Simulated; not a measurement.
# Geometry relaxation, with input and output: In16O25 (charge −2) (part 1 of 5)

The run: geometry relaxation of In16O25 (defect cell, 41 atoms in the cell, total charge −2). Method and program: DFT PBE, scalar-relativistic, plane waves, PAW, no spin polarisation.

The structure derives from a Materials Project entry. It belongs to a series of runs on one base structure; here: O_i, charge -2, atoms relaxed at the host's cell. Figures and captions count atoms from 1; the log counts them from 0 in places.

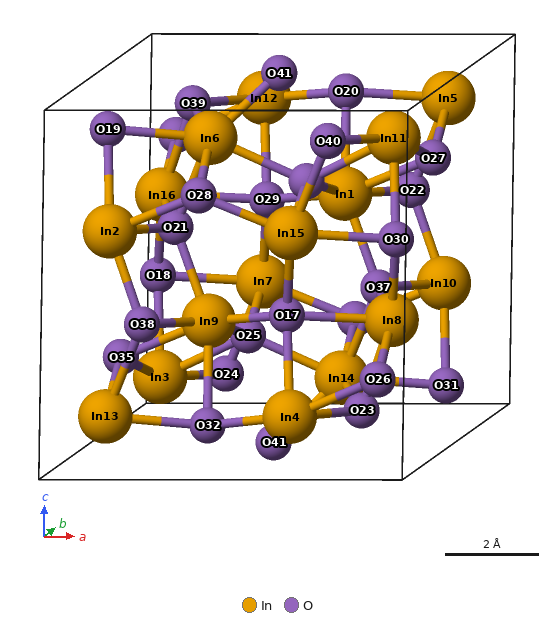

Fig. 1: The structure as given in the input (ball-and-stick view of the cell of the calculation, seen slightly off an axis; atoms are numbered from 1 in the order of the input).

**Results in brief**

```csv
quantity,value
outcome,converged
electrons treated,360
free energy,−103728.8723 eV
Fermi energy,10.102 eV
gap on the k-point mesh,1.65 eV
final volume,529.66 Å³
largest force (length of the vector) at the end,0.031 eV/Å
hardware,"8 threads of Arm Neoverse V1, 24 GiB of memory available, shared host"
wall time,3.7 min (CPU time 29 min)
peak memory,2.5 GiB
```

**The input**
```yaml
crystal:
  lattice:
    - [-5.5752353414, -3.2188636251, 4.9190313793]
    - [5.5752353414, -3.2188636251, 4.9190313793]
    - [0.0, 6.4377272503, 4.9190313793]
  atoms:
    - { symbol: In, position: [0.6420639395, 0.6457600532, 0.6415746344] }
    - { symbol: In, position: [0.1433353917, 0.1430442124, 0.6428982687] }
    - { symbol: In, position: [0.1421287639, 0.6419408363, 0.1455928202] }
    - { symbol: In, position: [0.6464316803, 0.1419746698, 0.1417740632] }
    - { symbol: In, position: [0.8598526202, 0.8591549067, 0.8565751785] }
    - { symbol: In, position: [0.3538458866, 0.3538745276, 0.8530007698] }
    - { symbol: In, position: [0.3569501791, 0.8597635614, 0.359109521] }
    - { symbol: In, position: [0.8597831418, 0.3568286514, 0.3595439913] }
    - { symbol: In, position: [0.357504369, 0.3534414446, 0.3571693646] }
    - { symbol: In, position: [0.8562813835, 0.8560118247, 0.3559027125] }
    - { symbol: In, position: [0.8573650295, 0.3572345799, 0.8531222827] }
    - { symbol: In, position: [0.3533513872, 0.8571197865, 0.8569864386] }
    - { symbol: In, position: [0.1396293964, 0.1399129286, 0.1423104783] }
    - { symbol: In, position: [0.6418382595, 0.6428597516, 0.1440370915] }
    - { symbol: In, position: [0.6426372041, 0.13954518, 0.6396032902] }
    - { symbol: In, position: [0.139916671, 0.6425591077, 0.6392297836] }
    - { symbol: O, position: [0.6029731544, 0.2486295886, 0.3946435011] }
    - { symbol: O, position: [0.0994409501, 0.7514357255, 0.3983153656] }
    - { symbol: O, position: [0.1024021944, 0.2487652653, 0.8979084646] }
    - { symbol: O, position: [0.6040425663, 0.7710042178, 0.892149699] }
    - { symbol: O, position: [0.2489141388, 0.3980967481, 0.6020135151] }
    - { symbol: O, position: [0.7515318421, 0.8985734048, 0.5991292808] }
    - { symbol: O, position: [0.7714598266, 0.3891071792, 0.1078403723] }
    - { symbol: O, position: [0.2487448011, 0.89507046, 0.102448122] }
    - { symbol: O, position: [0.3931635718, 0.6051696712, 0.2661317032] }
    - { symbol: O, position: [0.8989023396, 0.0991482235, 0.2514939836] }
    - { symbol: O, position: [0.8949022655, 0.6026569568, 0.7481954554] }
    - { symbol: O, position: [0.3982098093, 0.1021100412, 0.7486415897] }
    - { symbol: O, position: [0.3967264338, 0.7507380569, 0.6040986512] }
    - { symbol: O, position: [0.900254257, 0.2477811785, 0.6004129229] }
    - { symbol: O, position: [0.8971778735, 0.7503379178, 0.1008736421] }
    - { symbol: O, position: [0.3948940082, 0.2299187016, 0.0996755678] }
    - { symbol: O, position: [0.608300979, 0.3972841565, 0.7266307219] }
    - { symbol: O, position: [0.1006538022, 0.8999519243, 0.7473976785] }
    - { symbol: O, position: [0.1047520872, 0.396508409, 0.2504818529] }
    - { symbol: O, position: [0.6013599173, 0.8970666921, 0.2501171212] }
    - { symbol: O, position: [0.7507114749, 0.6011667757, 0.3967710552] }
    - { symbol: O, position: [0.2480260579, 0.1006556527, 0.3996864466] }
    - { symbol: O, position: [0.230698968, 0.6064283364, 0.8938452963] }
    - { symbol: O, position: [0.7507918753, 0.1041086604, 0.896224372] }
    - { symbol: O, position: [0.4982491895, 0.5006492759, -0.0019605375] }
  host:
    lattice:
      - [2.7876176707, 1.6094318126, 4.9190313793]
      - [-2.7876176707, 1.6094318126, 4.9190313793]
      - [0.0, -3.2188636251, 4.9190313793]
    atoms:
      - { symbol: In, position: [0.6427970986, 0.6427970986, 0.6427970986] }
      - { symbol: In, position: [0.8572029014, 0.8572029014, 0.8572029014] }
      - { symbol: In, position: [0.3572029014, 0.3572029014, 0.3572029014] }
      - { symbol: In, position: [0.1427970986, 0.1427970986, 0.1427970986] }
      - { symbol: O, position: [0.0465672019, 0.75, 0.4534327981] }
      - { symbol: O, position: [0.75, 0.4534327981, 0.0465672019] }
      - { symbol: O, position: [0.4534327981, 0.0465672019, 0.75] }
      - { symbol: O, position: [0.9534327981, 0.25, 0.5465672019] }
      - { symbol: O, position: [0.5465672019, 0.9534327981, 0.25] }
      - { symbol: O, position: [0.25, 0.5465672019, 0.9534327981] }
total_charge: -2
basis:
  ecutwfc: 420
  xc_grid: 2
kpoints:
  mp_grid: { grid: [2, 2, 2], shift: [0.5, 0.5, 0.5] }
hamiltonian:
  xc: pbe
scf:
  occupations: { method: gaussian, width: 0.02 }
output:
  forces: true
  stress: false
  eigenvalues: true
  charged_corrections:
    defect_position: [0.5, 0.47916667, 0.02083333]
    epsilon: [[12.9761, 0.0, 0.0], [0.0, 12.9761, 0.0], [0.0, 0.0, 16.5193]]
  write_density: true
  write_potential: true
  elf: true
  volumetric_format: npy
relax:
  adjacent_minimum: "off"
  f_tol: 0.03
  max_steps: 40
```

Launched with:
```bash
dft run input.yaml --threads 8 --pin off --max-ram 16384MiB --backend cpu --events-out ev --progress --plain --runs-dir out
```

**The program's output**
```
Engine: dft, aarch64-unknown-linux-gnu
Pseudopotentials: kind: paw
Pseudopotential: In, paw, valence charge 13, recommended cutoff 420 eV (normal), In.paw
Pseudopotential: O, paw, valence charge 6, recommended cutoff 420 eV (normal), O.paw
Functional definition: PBE
  parameter kappa = 0.804
  parameter beta = 0.06672455060314922
  exchange = pbe_x(kappa = kappa, mu = beta*pi^2/3)
  correlation = pbe_c(beta = beta)
Crystal: 41 atoms, lattice volume = 529.659 Å³
Basis set: ecut = 420 eV, 10397 PW (Γ), exchange–correlation on 120×120×120 points (8 copies of the dense FFT grid, shifted against one another)
Bands: 221, of which v1, the nominal top of the filled ones, is band 180 counted from 1 (179 counted from 0)
Symmetry: 1 space group operations
Space group: P1 (ITA 1), of the structure as read, at distance tolerance 8.1e-5 Å
k-points: 4 of 8 (time reversal used)
Non-local potential: In, projectors of the file, l = 0: 2, l = 1: 2, l = 2: 2, l = 3: 2
Non-local potential: O, projectors of the file, l = 0: 2, l = 1: 2, l = 2: 1
PAW form: soft (Blöchl's): semilocal exchange-correlation on the pseudo side does not see the compensation charge
PAW one-centre angular grid: In, 590 points (default); XC on 64 Gauss nodes
PAW one-centre angular grid: O, 110 points (default); XC on 64 Gauss nodes
Initial density: superposition of atomic densities (neutral atoms scaled as one to the charged cell's electrons: chi_scale 0, normalization atom), corrected by the library's trained network
Initial wavefunctions: pseudopotential atomic-orbital guess
Functional: x = pbe(κ = 0.804, μ = 0.2195149727645171), c = pbe(β = 0.06672455060314922)
SCF iter   1: F=—  HF=-103728.367832 eV  |F-HF|=—  |Δ(HF+E_count)|=         —  Δρ=2.63e-2  dr2=6.04e0  ethr=1.77e-3  ⟨swp⟩=6.0  Hψ=3404  notcnv=0  defer=31
preconditioner: auto → Resta (q_TF=auto, 2.558 Å⁻¹)  ε∞=4.7  [insulator: Δε(μ)=1.347 eV  Ē_g=15.866 eV  σ=0.020 eV  W_gap=1.00  n_scr=154 (ndim 8)  ℏωp=30.6 eV  f_vac=0.020  D(μ)=0.00/eV (n_scr^D=0)  ε∞_Penn≈4.7]
SCF iter   2: F=—  HF=-103728.063290 eV  |F-HF|=—  |Δ(HF+E_count)|=   3.05e-1  Δρ=4.55e-2  dr2=1.55e1  ethr=1.68e-3  ⟨swp⟩=3.0  Hψ=1664  notcnv=0  defer=148  recentre
preconditioner: auto → LDOS  [insulator: Δε(μ)=0.159 eV  Ē_g=15.959 eV  σ=0.020 eV  W_gap=0.50  n_scr=154 (ndim 8)  ℏωp=30.6 eV  f_vac=0.020  D(μ)=41.32/eV (n_scr^D=466)  ε∞_Penn≈4.7  β→1.0]
SCF iter   3: F=—  HF=-103727.701040 eV  |F-HF|=—  |Δ(HF+E_count)|=   3.62e-1  Δρ=1.87e-2  dr2=3.63e0  ethr=1.68e-3  ⟨swp⟩=2.0  Hψ=1666  notcnv=0  defer=130
SCF iter   4: F=—  HF=-103727.114479 eV  |F-HF|=—  |Δ(HF+E_count)|=   5.87e-1  Δρ=3.42e-3  dr2=8.26e-2  ethr=1.01e-3  ⟨swp⟩=2.0  Hψ=1044  notcnv=0  defer=148
SCF iter   5: F=—  HF=-103727.101412 eV  |F-HF|=—  |Δ(HF+E_count)|=   1.31e-2  Δρ=2.03e-3  dr2=4.72e-2  ethr=2.30e-5  ⟨swp⟩=2.2  Hψ=1352  notcnv=0  defer=142
SCF iter   6: F=—  HF=-103727.098391 eV  |F-HF|=—  |Δ(HF+E_count)|=   3.02e-3  Δρ=1.05e-3  dr2=8.76e-3  ethr=1.31e-5  ⟨swp⟩=2.0  Hψ=842  notcnv=0  defer=142
SCF iter   7: F=—  HF=-103727.098460 eV  |F-HF|=—  |Δ(HF+E_count)|=   6.88e-5  Δρ=2.35e-4  dr2=2.61e-4  ethr=2.43e-6  ⟨swp⟩=2.0  Hψ=754  notcnv=0  defer=142
SCF iter   8: F=—  HF=-103727.098455 eV  |F-HF|=—  |Δ(HF+E_count)|=   4.95e-6  Δρ=1.54e-4  dr2=2.19e-4  ethr=7.24e-8  ⟨swp⟩=2.0  Hψ=1446  notcnv=0  defer=142
SCF iter   9: F=—  HF=-103727.098451 eV  |F-HF|=—  |Δ(HF+E_count)|=   4.16e-6  Δρ=6.74e-5  dr2=4.80e-5  ethr=6.07e-8  ⟨swp⟩=2.0  Hψ=754  notcnv=0  defer=142
SCF iter  10: F=-103727.098450 eV  HF=-103727.098451 eV  |F-HF|=9.36e-8  |Δ(HF+E_count)|=   2.99e-7  Δρ=1.55e-5  dr2=1.19e-6  ethr=6.25e-9  ⟨swp⟩=16.0  Hψ=7475  notcnv=0
SCF 1 converged in 10 iterations: F = -103727.098450 eV  dr2 = 1.19e-6
  greatest PAW one-centre occupation: 0.990 electrons in one spin orbital (limit 2), on the In atom at site 9 (counted from 0), in its partial waves of l = 2
relax step   1: F+E_penalty+E_count = -103727.09845043 eV  Δ(F+E_penalty+E_count) = +0.000e0 eV  max|allowed force component| = 2.389e0 eV/Å  Δτ_max = 0.0000 Å  (10 SCF iters, dr2 threshold 2.25e-5 eV, accepted)
Initial density: handed on by an earlier stage of this run
Initial wavefunctions: those handed on with the density
iter 1 solved again at ethr=3.01e-4 eV; its pass at ethr=3.10e-3 eV (dr2=1.08e0 eV) is discarded
SCF iter   1: F=—  HF=-103728.172754 eV  |F-HF|=—  |Δ(HF+E_count)|=         —  Δρ=1.45e-2  dr2=1.08e0  ethr=3.01e-4  ⟨swp⟩=1.0  Hψ=3281  notcnv=0  defer=133
preconditioner: auto → Resta (q_TF=auto, 2.558 Å⁻¹)  ε∞=4.7  [insulator: Δε(μ)=1.399 eV  Ē_g=16.007 eV  σ=0.020 eV  W_gap=1.00  n_scr=154 (ndim 8)  ℏωp=30.6 eV  f_vac=0.015  D(μ)=0.00/eV (n_scr^D=0)  ε∞_Penn≈4.7]
SCF iter   2: F=—  HF=-103727.972459 eV  |F-HF|=—  |Δ(HF+E_count)|=   2.00e-1  Δρ=8.35e-3  dr2=2.10e-1  ethr=2.99e-4  ⟨swp⟩=2.0  Hψ=1376  notcnv=0  defer=133
SCF iter   3: F=—  HF=-103727.943902 eV  |F-HF|=—  |Δ(HF+E_count)|=   2.86e-2  Δρ=3.67e-3  dr2=6.53e-2  ethr=5.83e-5  ⟨swp⟩=2.0  Hψ=1660  notcnv=0  defer=148
SCF iter   4: F=—  HF=-103727.937790 eV  |F-HF|=—  |Δ(HF+E_count)|=   6.11e-3  Δρ=1.70e-3  dr2=1.18e-2  ethr=1.81e-5  ⟨swp⟩=2.0  Hψ=1375  notcnv=0  defer=148
SCF iter   5: F=—  HF=-103727.937075 eV  |F-HF|=—  |Δ(HF+E_count)|=   7.15e-4  Δρ=6.87e-4  dr2=1.84e-3  ethr=3.27e-6  ⟨swp⟩=2.0  Hψ=1398  notcnv=0  defer=148
SCF iter   6: F=—  HF=-103727.936946 eV  |F-HF|=—  |Δ(HF+E_count)|=   1.29e-4  Δρ=1.40e-4  dr2=9.72e-5  ethr=5.11e-7  ⟨swp⟩=2.0  Hψ=1384  notcnv=0  defer=148
SCF iter   7: F=-103727.936956 eV  HF=-103727.936973 eV  |F-HF|=1.67e-5  |Δ(HF+E_count)|=   2.65e-5  Δρ=7.57e-5  dr2=2.63e-5  ethr=2.70e-8  ⟨swp⟩=17.2  Hψ=8859  notcnv=0
SCF 2 converged in 7 iterations: F = -103727.936956 eV  dr2 = 2.63e-5
[... from here on the iterations of each SCF are left out, up to the last one ...]
relax step   2: F+E_penalty+E_count = -103727.93695596 eV  Δ(F+E_penalty+E_count) = -8.385e-1 eV  max|allowed force component| = 4.935e-1 eV/Å  Δτ_max = 0.1604 Å  (7 SCF iters, dr2 threshold 1.00e-4 eV, accepted)
preconditioner: auto → Resta (q_TF=auto, 2.558 Å⁻¹)  ε∞=4.6  [insulator: Δε(μ)=1.027 eV  Ē_g=16.034 eV  σ=0.020 eV  W_gap=1.00  n_scr=154 (ndim 8)  ℏωp=30.6 eV  f_vac=0.017  D(μ)=0.00/eV (n_scr^D=0)  ε∞_Penn≈4.6]
SCF 3 converged in 7 iterations: F = -103728.039823 eV  dr2 = 7.36e-6
relax step   3: F+E_penalty+E_count = -103728.03982349 eV  Δ(F+E_penalty+E_count) = -1.029e-1 eV  max|allowed force component| = 2.515e-1 eV/Å  Δτ_max = 0.2000 Å  (7 SCF iters, dr2 threshold 1.52e-5 eV, accepted)
preconditioner: auto → Resta (q_TF=auto, 2.558 Å⁻¹)  ε∞=4.6  [insulator: Δε(μ)=0.979 eV  Ē_g=16.034 eV  σ=0.020 eV  W_gap=1.00  n_scr=154 (ndim 8)  ℏωp=30.6 eV  f_vac=0.017  D(μ)=0.00/eV (n_scr^D=0)  ε∞_Penn≈4.6]
SCF 4 converged in 8 iterations: F = -103728.136009 eV  dr2 = 9.30e-7
relax step   4: F+E_penalty+E_count = -103728.13600915 eV  Δ(F+E_penalty+E_count) = -9.619e-2 eV  max|allowed force component| = 2.102e-1 eV/Å  Δτ_max = 0.2000 Å  (8 SCF iters, dr2 threshold 3.95e-6 eV, accepted)
preconditioner: auto → Resta (q_TF=auto, 2.558 Å⁻¹)  ε∞=4.6  [insulator: Δε(μ)=1.160 eV  Ē_g=16.031 eV  σ=0.020 eV  W_gap=1.00  n_scr=154 (ndim 8)  ℏωp=30.6 eV  f_vac=0.017  D(μ)=0.00/eV (n_scr^D=0)  ε∞_Penn≈4.6]
SCF 5 converged in 7 iterations: F = -103728.242284 eV  dr2 = 6.19e-6
relax step   5: F+E_penalty+E_count = -103728.24228422 eV  Δ(F+E_penalty+E_count) = -1.063e-1 eV  max|allowed force component| = 2.316e-1 eV/Å  Δτ_max = 0.1972 Å  (7 SCF iters, dr2 threshold 1.15e-5 eV, accepted)
preconditioner: auto → Resta (q_TF=auto, 2.558 Å⁻¹)  ε∞=4.6  [insulator: Δε(μ)=1.301 eV  Ē_g=16.027 eV  σ=0.020 eV  W_gap=1.00  n_scr=154 (ndim 8)  ℏωp=30.6 eV  f_vac=0.016  D(μ)=0.00/eV (n_scr^D=0)  ε∞_Penn≈4.6]
SCF 6 converged in 6 iterations: F = -103728.379040 eV  dr2 = 2.75e-5
relax step   6: F+E_penalty+E_count = -103728.37904019 eV  Δ(F+E_penalty+E_count) = -1.368e-1 eV  max|allowed force component| = 3.172e-1 eV/Å  Δτ_max = 0.2000 Å  (6 SCF iters, dr2 threshold 3.75e-5 eV, accepted)
preconditioner: auto → Resta (q_TF=auto, 2.558 Å⁻¹)  ε∞=4.7  [insulator: Δε(μ)=1.326 eV  Ē_g=16.020 eV  σ=0.020 eV  W_gap=1.00  n_scr=154 (ndim 8)  ℏωp=30.6 eV  f_vac=0.016  D(μ)=0.00/eV (n_scr^D=0)  ε∞_Penn≈4.7]
SCF 7 converged in 6 iterations: F = -103728.510272 eV  dr2 = 2.51e-5
relax step   7: F+E_penalty+E_count = -103728.51027210 eV  Δ(F+E_penalty+E_count) = -1.312e-1 eV  max|allowed force component| = 3.299e-1 eV/Å  Δτ_max = 0.2000 Å  (6 SCF iters, dr2 threshold 1.00e-4 eV, accepted)
preconditioner: auto → Resta (q_TF=auto, 2.558 Å⁻¹)  ε∞=4.7  [insulator: Δε(μ)=1.415 eV  Ē_g=16.014 eV  σ=0.020 eV  W_gap=1.00  n_scr=154 (ndim 8)  ℏωp=30.6 eV  f_vac=0.015  D(μ)=0.00/eV (n_scr^D=0)  ε∞_Penn≈4.7]
SCF 8 converged in 6 iterations: F = -103728.639043 eV  dr2 = 1.97e-5
relax step   8: F+E_penalty+E_count = -103728.63904328 eV  Δ(F+E_penalty+E_count) = -1.288e-1 eV  max|allowed force component| = 2.087e-1 eV/Å  Δτ_max = 0.1945 Å  (6 SCF iters, dr2 threshold 1.00e-4 eV, accepted)
preconditioner: auto → Resta (q_TF=auto, 2.558 Å⁻¹)  ε∞=4.7  [insulator: Δε(μ)=1.551 eV  Ē_g=16.010 eV  σ=0.020 eV  W_gap=1.00  n_scr=154 (ndim 8)  ℏωp=30.6 eV  f_vac=0.014  D(μ)=0.00/eV (n_scr^D=0)  ε∞_Penn≈4.7]
SCF 9 converged in 7 iterations: F = -103728.776224 eV  dr2 = 6.45e-6
relax step   9: F+E_penalty+E_count = -103728.77622369 eV  Δ(F+E_penalty+E_count) = -1.372e-1 eV  max|allowed force component| = 2.487e-1 eV/Å  Δτ_max = 0.2000 Å  (7 SCF iters, dr2 threshold 1.74e-5 eV, accepted)
preconditioner: auto → Resta (q_TF=auto, 2.558 Å⁻¹)  ε∞=4.7  [insulator: Δε(μ)=1.632 eV  Ē_g=16.009 eV  σ=0.020 eV  W_gap=1.00  n_scr=154 (ndim 8)  ℏωp=30.6 eV  f_vac=0.014  D(μ)=0.00/eV (n_scr^D=0)  ε∞_Penn≈4.7]
SCF 10 converged in 7 iterations: F = -103728.872298 eV  dr2 = 5.58e-6
relax step  10: F+E_penalty+E_count = -103728.87229762 eV  Δ(F+E_penalty+E_count) = -9.607e-2 eV  max|allowed force component| = 2.309e-2 eV/Å  Δτ_max = 0.1716 Å  (7 SCF iters, dr2 threshold 2.48e-5 eV, accepted)
iter 1 solved again at ethr=1.56e-9 eV; its pass at ethr=3.10e-3 eV (dr2=5.61e-6 eV) is discarded
SCF iter   1: F=—  HF=-103728.872301 eV  |F-HF|=—  |Δ(HF+E_count)|=         —  Δρ=3.45e-5  dr2=5.59e-6  ethr=1.56e-9  ⟨swp⟩=1.0  Hψ=2072  notcnv=0
preconditioner: auto → Resta (q_TF=auto, 2.558 Å⁻¹)  ε∞=4.7  [insulator: Δε(μ)=1.653 eV  Ē_g=16.005 eV  σ=0.020 eV  W_gap=1.00  n_scr=154 (ndim 8)  ℏωp=30.6 eV  f_vac=0.014  D(μ)=0.00/eV (n_scr^D=0)  ε∞_Penn≈4.7]
SCF iter   2: F=—  HF=-103728.872299 eV  |F-HF|=—  |Δ(HF+E_count)|=   1.86e-6  Δρ=1.60e-5  dr2=1.49e-6  ethr=1.55e-9  ⟨swp⟩=2.0  Hψ=1436  notcnv=0
SCF iter   3: F=—  HF=-103728.872300 eV  |F-HF|=—  |Δ(HF+E_count)|=   5.99e-7  Δρ=9.97e-6  dr2=6.57e-7  ethr=4.15e-10  ⟨swp⟩=2.0  Hψ=1362  notcnv=0
SCF iter   4: F=—  HF=-103728.872300 eV  |F-HF|=—  |Δ(HF+E_count)|=   5.39e-7  Δρ=8.16e-6  dr2=3.17e-7  ethr=1.82e-10  ⟨swp⟩=2.0  Hψ=1456  notcnv=0
SCF iter   5: F=-103728.872300 eV  HF=-103728.872300 eV  |F-HF|=4.51e-9  |Δ(HF+E_count)|=   4.36e-8  Δρ=1.30e-6  dr2=6.50e-9  ethr=2.78e-11  ⟨swp⟩=7.0  Hψ=5870  notcnv=0
SCF 11 converged in 5 iterations: F = -103728.872300 eV  dr2 = 6.50e-9
relax step  11: F+E_penalty+E_count = -103728.87230010 eV  Δ(F+E_penalty+E_count) = -2.480e-6 eV  max|allowed force component| = 2.307e-2 eV/Å  Δτ_max = 0.0000 Å  (5 SCF iters, accepted)
```

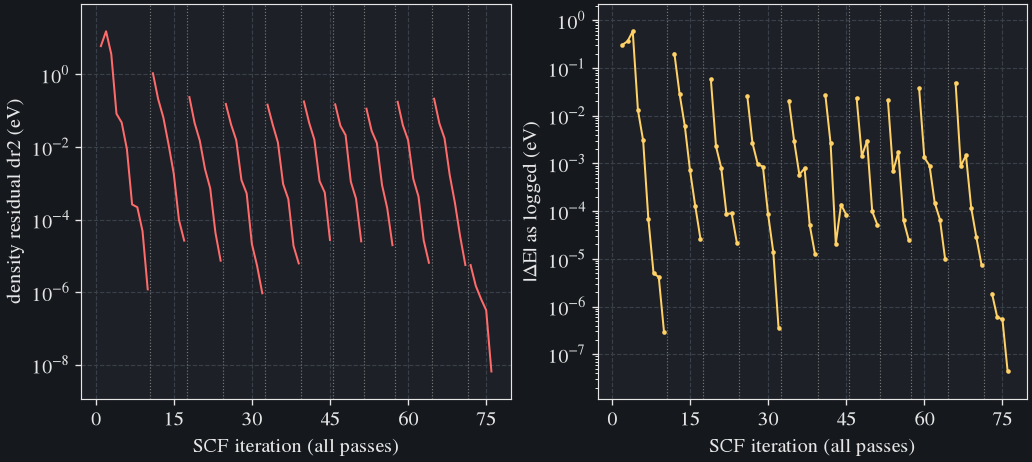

Fig. 2: Convergence of the self-consistent field: density residual dr2 and size of the energy change against the SCF iteration. The dotted lines part the SCF passes of the relaxation: geometry steps, rejected trials and re-solves on a re-selected basis. The 11 passes take 5 to 10 iterations each, 76 in all.

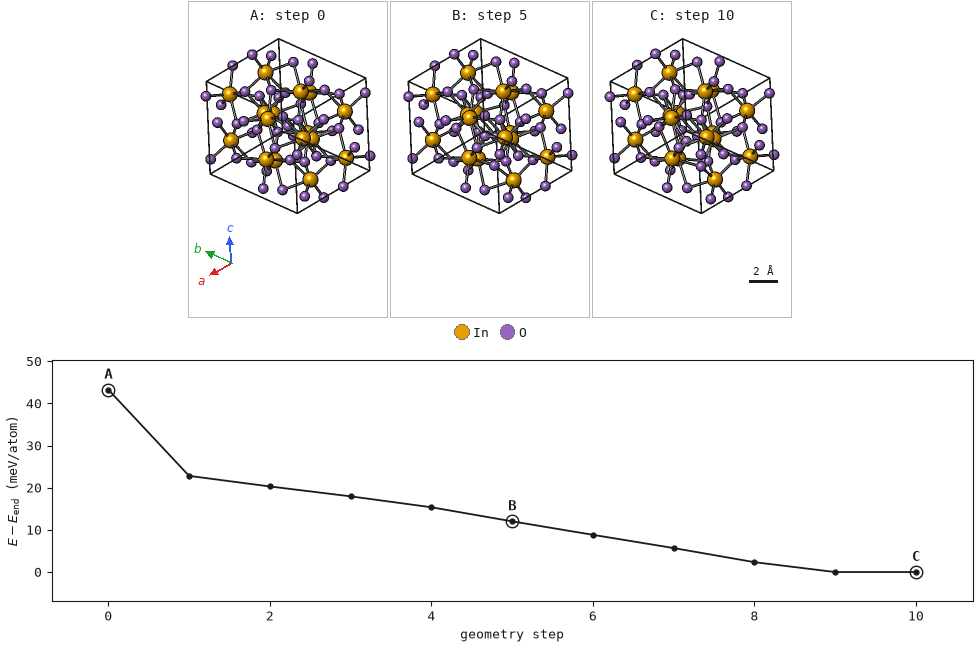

Fig. 3: Frames of the relaxation (ball-and-stick view of the cell of the calculation (origin shifted), with bonded neighbours outside it, seen at an oblique angle) above the curves, on which the letters mark them (the first geometry is step 0 here and step 1 in the log).
